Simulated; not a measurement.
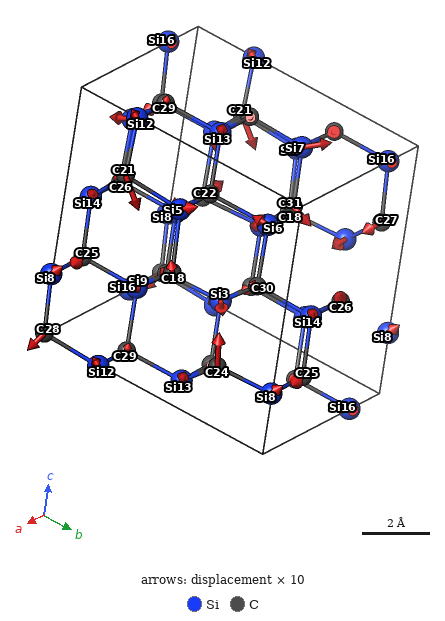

This is a relaxation of solid SiC (set up in P1). The starting structure is drawn; red arrows show the displacements, 10 times their true length.

The picture is a ball-and-stick view of the cell of the calculation, seen slightly off an axis.

The calculation used DFT PBEsol, scalar-relativistic, plane waves, PAW.

The input:
```yaml
crystal:
  lattice:
    - [-4.3567947592, -4.3567947592, 4.3567947592]
    - [4.3567947592, -4.3567947592, -4.3567947592]
    - [4.3567947592, 4.3567947592, 4.3567947592]
  atoms:
    - { symbol: Si, position: [0.2362040242, 0.743452522, 0.24222875] }
    - { symbol: Si, position: [0.0081452184, 0.7596087966, 0.5089112527] }
    - { symbol: Si, position: [0.506538628, 0.5017344934, 0.2571030271] }
    - { symbol: Si, position: [0.255341649, 0.5080105157, 0.5035591106] }
    - { symbol: Si, position: [-0.005467828, 0.4906113877, 0.7414317685] }
    - { symbol: Si, position: [0.7530511901, 0.7595632241, 0.7497163898] }
    - { symbol: Si, position: [0.4981117175, 0.7373380003, -0.0100643711] }
    - { symbol: Si, position: [-0.0053555789, -0.0061611622, 0.2406387713] }
    - { symbol: Si, position: [0.7456306824, 0.2488622207, 0.2480073406] }
    - { symbol: Si, position: [0.4997246926, 0.2520965735, 0.4931073777] }
    - { symbol: Si, position: [0.2517500028, 0.249673972, 0.7570739346] }
    - { symbol: Si, position: [0.0028881858, 0.2551228576, -0.0022832182] }
    - { symbol: Si, position: [0.7548394274, 0.5020207914, -0.0031490357] }
    - { symbol: Si, position: [0.7551158766, 0.0017930355, 0.4974207897] }
    - { symbol: Si, position: [0.5082069659, 0.014499747, 0.7564797545] }
    - { symbol: Si, position: [0.2556783615, -0.00086192, 0.0006870535] }
    - { symbol: C, position: [0.2469053096, 0.5038856119, 0.252629194] }
    - { symbol: C, position: [-0.003873608, 0.5005185457, 0.4926291303] }
    - { symbol: C, position: [0.4959549527, 0.2518765305, 0.2462453312] }
    - { symbol: C, position: [0.2589575821, 0.2469673545, 0.4922839977] }
    - { symbol: C, position: [0.0017071109, 0.2435045143, 0.7602284159] }
    - { symbol: C, position: [0.7529872272, 0.4986963949, 0.7489811404] }
    - { symbol: C, position: [0.5058063266, 0.5024625046, 0.0020607271] }
    - { symbol: C, position: [0.9920984458, 0.7486992121, 0.2319219323] }
    - { symbol: C, position: [0.7366975561, -0.0013891178, 0.2482925861] }
    - { symbol: C, position: [0.4884750717, -0.0037228528, 0.490946191] }
    - { symbol: C, position: [0.2423281986, 0.0052360944, 0.7537126148] }
    - { symbol: C, position: [-0.0003361409, 0.0069135573, 0.0088777204] }
    - { symbol: C, position: [0.7478586058, 0.2493995982, -0.0057199159] }
    - { symbol: C, position: [0.7477779688, 0.7538249714, 0.4985521041] }
    - { symbol: C, position: [0.4949271509, 0.7396310781, 0.7503090289] }
    - { symbol: C, position: [0.2588938014, 0.755081896, 0.0034696602] }
basis:
  ecutwfc: 420
  xc_grid: 2
kpoints:
  mp_grid: { grid: [2, 2, 2], shift: [0.5, 0.5, 0.5] }
hamiltonian:
  xc: pbesol
scf:
  occupations: { method: gaussian, width: 0.02 }
output:
  forces: true
  stress: false
  eigenvalues: true
relax:
  adjacent_minimum: "off"
  f_tol: 0.03
  max_steps: 25
```

Run as
```bash
dft run input.yaml --threads 8 --pin off --max-ram 16384MiB --backend cpu --events-out ev --progress --plain --runs-dir out
```

What did the optimiser do to the structure, and how much energy did it gain?

The energy falls by 57.8 meV per atom in 2 accepted moves (3 points after the start). The largest force component goes from 2.5 to 0.016 eV/Å. 1 step only repeated the SCF at the same geometry. The atom that moves furthest is C21 (0.12 Å roughly along [0 1 −1]). By element the largest moves are C 0.12 Å, Si 0.09 Å. The cell doesn't change. Near-neighbour distances that change, for instance: Si15–C31 2.027 → 1.887 Å, Si2–C24 2.025 → 1.887 Å, Si11–C20 2.010 → 1.887 Å, Si12–C21 1.762 → 1.885 Å. Bond angles that change, for instance: C25–Si7–C32 101.6° → 109.5°, C21–Si14–C25 115.9° → 109.5°, Si6–C31–Si15 103.1° → 109.5°. The space group (tolerance 0.01 Å) goes from P1 (No. 1) to F-43m (No. 216).

The PBEsol relaxation behind this (32 atoms in its input) took 18 s of wall time on 8 threads of Arm Neoverse N1, with a peak memory of 0.9 GiB. The host was shared with other jobs. The program was a development build.
